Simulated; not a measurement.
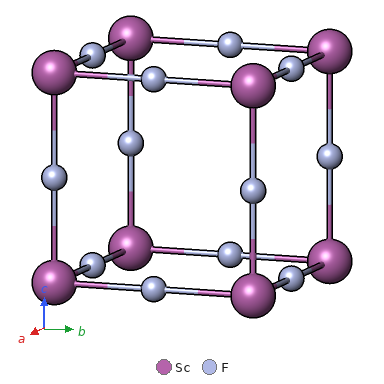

System: ScF₃, space group Pm-3m (No. 221). The picture shows the cell.

Structure:
```xyz
4
Lattice="4.0205 0.0000 0.0000 0.0000 4.0205 0.0000 0.0000 0.0000 4.0205" Properties=species:S:1:pos:R:3 pbc="T T T"
Sc    0.0000    0.0000    0.0000
F     2.0103    0.0000    0.0000
F     0.0000    2.0103    0.0000
F     0.0000    0.0000    2.0103
```

How it was computed, with an electronic-structure code: Born effective charges by linear response at the zone centre, in units of the proton charge, Cartesian axes of the given cell; DFT, PBEsol, plane waves, PAW. Level: PBEsol, no spin polarisation.

| setting | value |
| --- | --- |
| periodic directions | 3 |
| potentials | PAW |
| wave cutoff | 420 eV |
| k mesh | 6×6×6 |

Predict the mean Born effective charge of each atom. The cases: Sc; F 1; F 2; F 3.

The largest in size is that of Sc, 3.98 e, and the charges add up to 0.00 e. F 1, F 2 and F 3 are equally anisotropic; for F 1: its diagonal components run from −2.70 to −0.64 e.

| atom | mean Born effective charge (e) | Born charge xx (e) | Born charge zz (e) |
| --- | --- | --- | --- |
| Sc | 3.98 | 3.984 | 3.984 |
| F 1 | −1.33 | −2.703 | −0.640 |
| F 2 | −1.33 | −0.640 | −0.640 |
| F 3 | −1.33 | −0.640 | −2.703 |

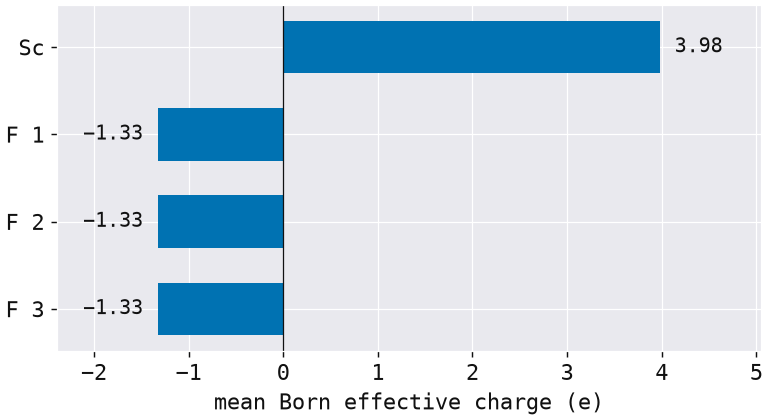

Time and hardware: the PBEsol phonon run behind this needed 28 s on 2 threads of Arm Neoverse V2. Command: `dft run input.yaml --threads 2 --pin off --max-ram 2211MiB --backend cpu --events-out ev --progress --plain --runs-dir out`. The host was shared with other jobs. The program was a development build.
